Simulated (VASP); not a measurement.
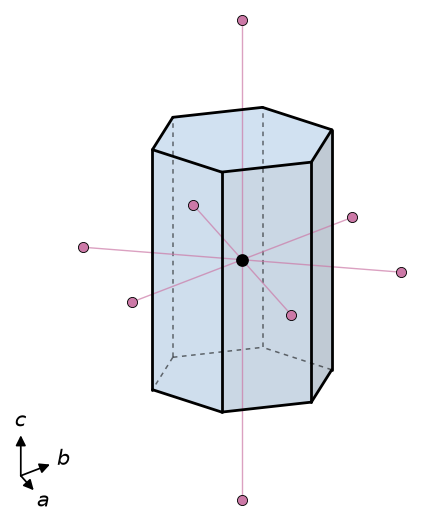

For ErCuTe₂, a cell listed in the Materials Project, as set up for an electronic-structure calculation: the Wigner–Seitz cell of the crystal's lattice, with lines to the lattice points that define its faces. Symmetry computed with spglib at a tolerance of 0.002 Å; standard conventional cell.

a = 4.355 Å, b = 4.355 Å, c = 6.860 Å, α = 90.00°, β = 90.00°, γ = 120.00°; space group P3m1 (No. 156).

**Which of Fedorov's five parallelohedra is it?**

A hexagonal prism: 8 faces (6 with 4 edges, 2 with 6 edges), 18 edges, 12 vertices. Its volume is that of the primitive cell, 112.7 Å³.

**Which lattice vectors do the faces bisect?**

```csv
example,length (Å),faces,edges of each,area (Å²)
a + b,4.35,6,4,17.2
c,6.86,2,6,16.4
```

Timing: the PBE single point behind this (4 atoms in its input) took 20 min of wall time on one MPI rank of AMD EPYC 7R13 (Zen 3). Launch command: `mpirun -np 1 vasp_std > vasp.out`. The host was shared with other jobs.
